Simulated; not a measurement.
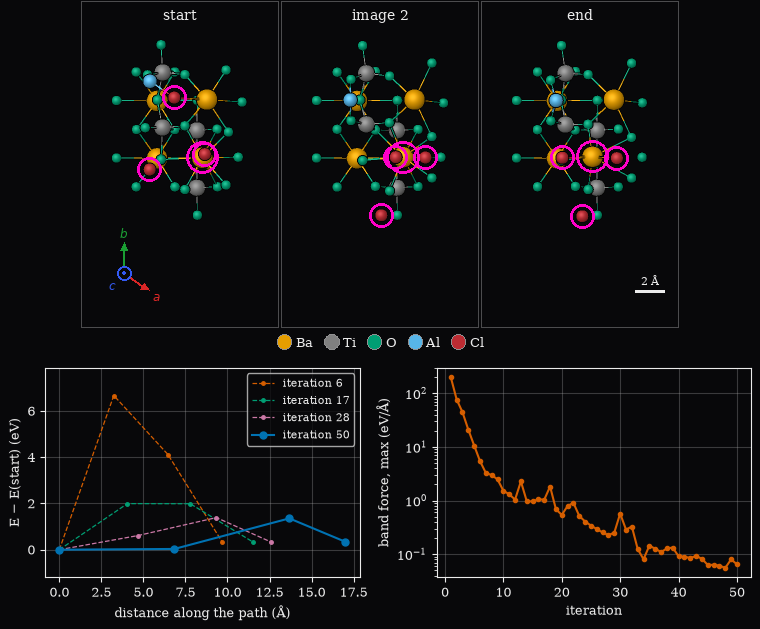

A search for the minimum-energy path of AlCl3 on BaTiO3(111) (24 atoms in the cell) by the nudged elastic band. Images are numbered from 0 (start) to 3 (end). The plot follows the band through its iterations. Style: ball-and-stick. Shown: the simulation cell, with the vacuum cut short (origin moved), along the c axis. The atoms that move most are ringed. Bonds to atoms that aren't drawn are left out.

These are results of an electronic-structure code, DFT PBE-D3(BJ), scalar-relativistic, plane waves, PAW, not measurements. Settings: plane-wave cutoff 420 eV; k-point mesh 3 × 2 × 1; Gaussian smearing 0.02 eV; 6 atoms held fixed; 2 movable images; climbing image; force threshold 0.05 eV/Å; iteration limit 50.

Judge this run.

The result isn't final. The band hadn't converged when the run stopped after 50 iterations. The largest component of the band force went from 200 to 0.065 eV/Å. The barrier read from it is provisional, though the highest image hardly moved in the last two iterations. So few images resolve the path coarsely. The first iteration put the highest image at 91.07 eV. The energy climbs by 1.35 eV to image 2 and then falls by 1.01 eV, so the end point sits at +0.34 eV.

Limits of the set-up: the periodic images lie only 6.9 Å apart, so the values are limited by the cell's size.

PAW datasets: the set soft_1.

Timing: the PBE-D3(BJ) path search behind this (24 atoms in its input) lasted 25 min of wall time on 4 threads of AMD EPYC 7R43 (Zen 3), with a peak memory of 3.1 GiB. The command was `dft run input.yaml --threads 4 --pin off --max-ram 10240MiB --backend cpu --events-out ev --progress --plain --runs-dir out`. The host was shared, so the time is rough. The program was a development build.
